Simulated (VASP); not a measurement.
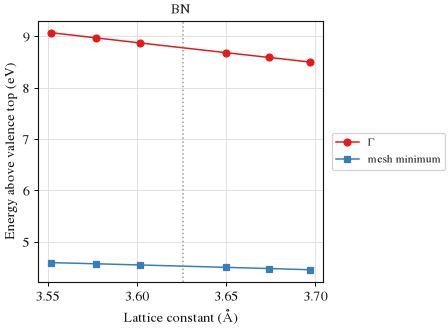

Lowest conduction level at Γ, counted from the valence-band top at Γ, and the lowest one over the whole k mesh (the mesh minimum, which lies off that point). One run is left out (dotted line).

System: zincblende BN, space group F-43m, 2 atoms in the primitive cell. The cell is scaled uniformly. Level of theory: PBE, VASP PAW PBE potentials, release 64 (N, B), no spin polarisation, no spin-orbit coupling, 13×13×13 k mesh, 520 eV cutoff, Fermi-Dirac smearing of 0.05 eV; code VASP.

```
       cell  Γ (eV)  mesh minimum (eV)
a = 3.552 Å    9.07               4.59
a = 3.577 Å    8.97               4.57
a = 3.602 Å    8.87               4.55
a = 3.650 Å    8.68               4.50
a = 3.674 Å    8.59               4.48
a = 3.697 Å    8.50               4.45
```

**Fill in the row for a = 3.626 Å.**

Fits through the other points against the logarithm of the volume give 8.78 eV at Γ and 4.52 eV at the mesh minimum (straight lines). The run itself gives 8.78 and 4.52 eV, within 0.01 eV of the estimates.

**What are the deformation potentials dE/d ln V?**

Straight lines against ln V have slopes of −4.8 eV at Γ and −1.2 eV at the mesh minimum.

LDA, GGA and most meta-GGA functionals understate gaps. The usual form of BN is layered hexagonal.

Wall time of the runs with 2 atoms in the input: PBE equation of state (5 runs), 6.6 to 8.1 s each on one MPI rank of AMD EPYC 9R45 (Zen 5); PBE band structure, 9 s on one MPI rank of Intel Xeon Platinum 8488C (Sapphire Rapids). Launch command: `mpirun -np 1 vasp_std > vasp.out`. Each time covers all that its run computed. The hosts were shared with other jobs.
